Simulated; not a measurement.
Read the following structure.

```cif
data_structure
_symmetry_space_group_name_H-M 'P 1'
_symmetry_Int_Tables_number 1
_cell_length_a 6.5258
_cell_length_b 6.5258
_cell_length_c 8.4654
_cell_angle_alpha 90.000
_cell_angle_beta 90.000
_cell_angle_gamma 120.000
_cell_volume 312.21
loop_
_atom_site_label
_atom_site_type_symbol
_atom_site_fract_x
_atom_site_fract_y
_atom_site_fract_z
_atom_site_occupancy
C1 C 0.17017 0.82966 0.17650 1
C2 C 0.59576 0.97830 0.17991 1
C3 C 0.31175 0.54807 0.18637 1
C4 C 0.02505 0.12541 0.14841 1
C5 C 0.73278 0.68576 0.17869 1
C6 C 0.45080 0.26193 0.18257 1
C7 C 0.87961 0.40455 0.18352 1
C8 C 0.16283 0.81092 0.63872 1
C9 C 0.59144 0.95367 0.63866 1
C10 C 0.30564 0.52509 0.63898 1
C11 C 0.01994 0.09652 0.63730 1
C12 C 0.73425 0.66804 0.63872 1
C13 C 0.44845 0.23936 0.63873 1
C14 C 0.87709 0.38225 0.63903 1
C15 C 0.12050 0.59607 0.18351 1
C16 C 0.54928 0.73869 0.18254 1
C17 C 0.26733 0.31484 0.17866 1
C18 C 0.97507 0.87518 0.14858 1
C19 C 0.68834 0.45254 0.18638 1
C20 C 0.40435 0.02233 0.17988 1
C21 C 0.82996 0.17095 0.17649 1
C22 C 0.35329 0.76323 0.63907 1
C23 C 0.78189 0.90610 0.63787 1
C24 C 0.49615 0.47750 0.63898 1
C25 C 0.21038 0.04894 0.63787 1
C26 C 0.92473 0.62040 0.63905 1
C27 C 0.63896 0.19175 0.63896 1
C28 C 0.06754 0.33455 0.63837 1
O1 O 0.00000 0.00000 0.00000 1
```

**Interpret the file: composition, symmetry and coordination.**

The structure is one of C28O. Symmetry: P1 (translations only). Cell content 28 C, 1 O; Z = 1. The coordination shell of O holds two C in a bent arrangement at 1.46 Å. The contacts within bonding distance build C14O and C layers parallel to (001).

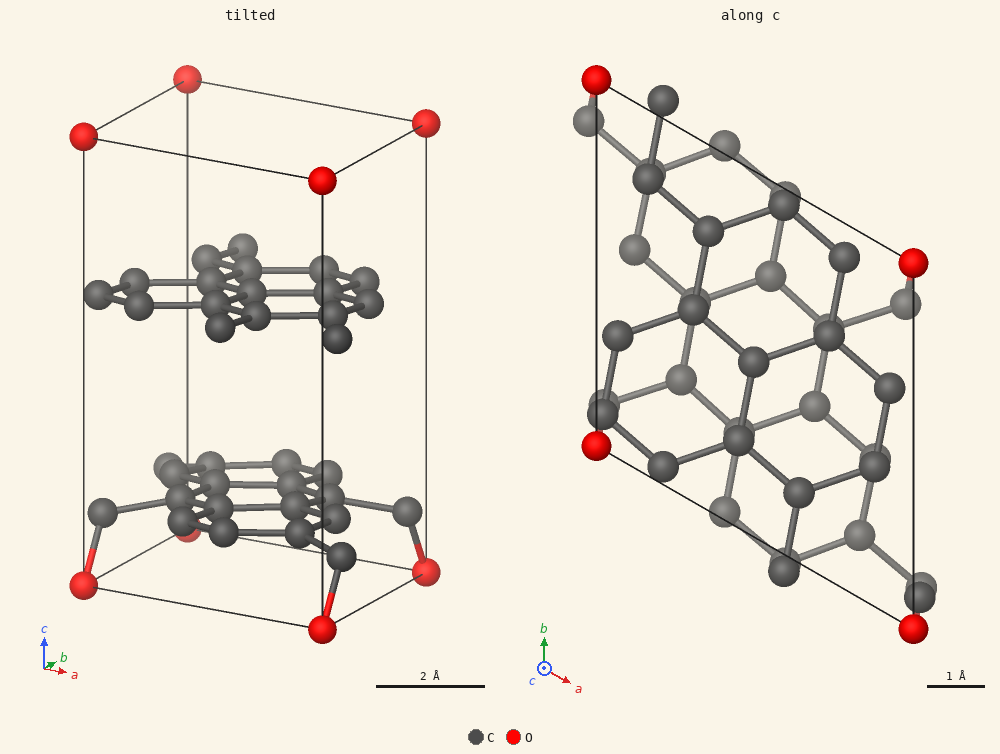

Crystal structure, ball-and-stick style, seen slightly off an axis and along the c axis. The lines enclose the simulation cell; boundary atoms appear with their images.

Its origin is a structure listed in the Materials Project, repeated into a supercell with a point defect put in. Later steps of the study changed the cell or its atoms. The atoms were relaxed in a fixed cell with the program, DFT PBE, scalar-relativistic, plane waves, PAW.

A run of the PBE relaxation behind this (29 atoms in its input) took 4.2 min of wall time on 4 threads of Intel Xeon Platinum 8488C (Sapphire Rapids), with a peak memory of 1.3 GiB. Launch command: `dft run input.yaml --threads 4 --pin off --max-ram 8192MiB --backend cpu --events-out ev --progress --plain --runs-dir out`. The host was shared, and the program was a development build.
